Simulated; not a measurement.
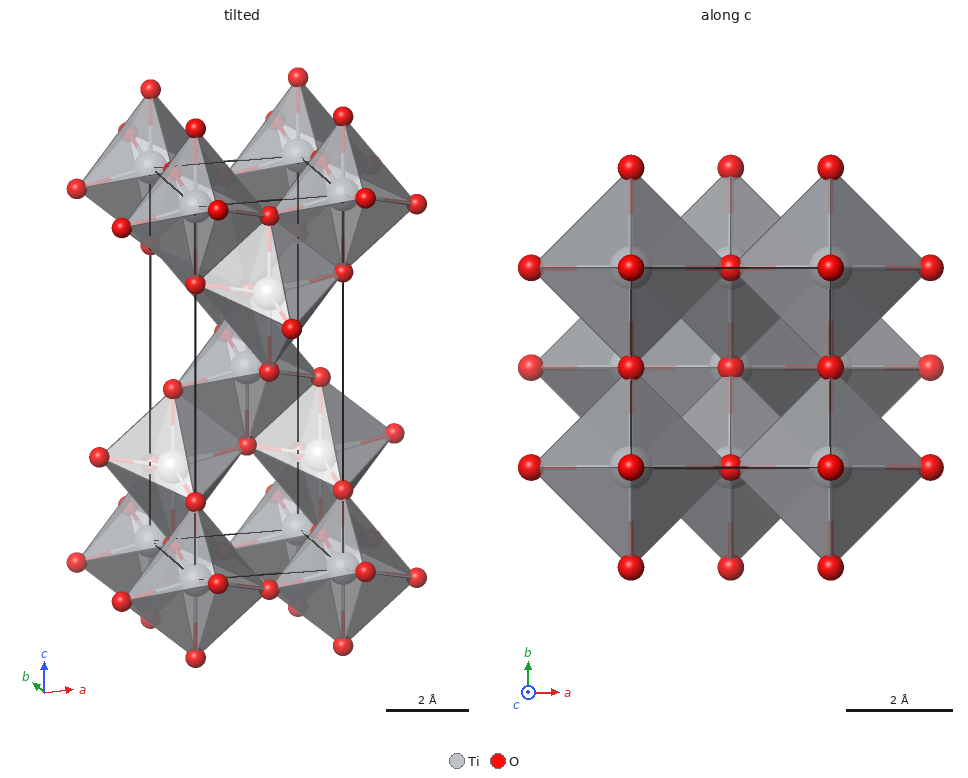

TiO2, anatase, space group I4₁/amd (No. 141), a = 3.784 Å, b = 3.784 Å, c = 9.515 Å, α = 90.00°, β = 90.00°, γ = 90.00°. Polyhedral representation of a periodic structure, projected slightly off an axis and along the c axis. Lines trace the edges of the conventional unit cell. A few atoms beyond the faces are included. This one geometry was run with seven functionals. The cell is a measured structure from the Crystallography Open Database.

Alike in all runs: unnamed code; potentials built-in PAW; cutoff 420 eV; k mesh 6 × 6 × 6 on the run's cell of 6 atoms; occupations fermi-dirac, width 0.05 eV; no spin polarisation; no spin-orbit coupling.

```tsv
level	pressure (GPa)	gap (eV)
BHLYP	-3.9	6.95
HF	-2.0	12.80
PBE0	?	?
B3LYP	2.9	3.92
PBE-EpsX	0.6	3.48
HSE03	-1.8	3.42
HISS	-5.0	4.42
```

**What does PBE0 give?**

Pressure -2.2 GPa; gap 4.41 eV. That is between BHLYP and HF in pressure.

**Order the levels by the equilibrium volume that these pressures point to, smallest first.**

HISS (-5.0 GPa), BHLYP (-3.9 GPa), PBE0 (-2.2 GPa), HF (-2.0 GPa), HSE03 (-1.8 GPa), PBE-EpsX (0.6 GPa), B3LYP (2.9 GPa). A higher pressure at one volume points to a larger equilibrium volume, as long as the bulk moduli are alike; rows a few tenths of a GPa apart can't be told apart.

Gaps are the least found on the k-mesh, which can miss the band edges.

Notes on single rows: BHLYP: the pressure holds a Pulay correction of +0.4 GPa for the finite cutoff; PBE0 and HSE03: the pressure holds a Pulay correction of +0.5 GPa for the finite cutoff; B3LYP: the pressure holds a Pulay correction of +0.7 GPa for the finite cutoff; PBE-EpsX and HISS: the pressure holds a Pulay correction of +0.6 GPa for the finite cutoff.

Caveat: rows whose functional differs from that of their potentials carry a shift in pressure and volume, which can reorder them.

Wall-clock times with 6 atoms in the input: PBE0 single point, 70 s; B3LYP single point, 71 s; HISS single point, 73 s; HSE03 single point, 79 s; HF single point, 86 s; BHLYP single point, 1.7 min; PBE-EpsX single point, 2.3 min. They ran on 2 threads of Arm Neoverse V1 or Arm Neoverse V2. Launch command: `dft run input.yaml --threads 2 --pin off --max-ram 5632MiB --backend cpu --events-out ev --progress --plain --runs-dir out`. The times give a sense of scale, and aren't a controlled comparison. The hosts were shared, so the times are rough. The program was a development build.
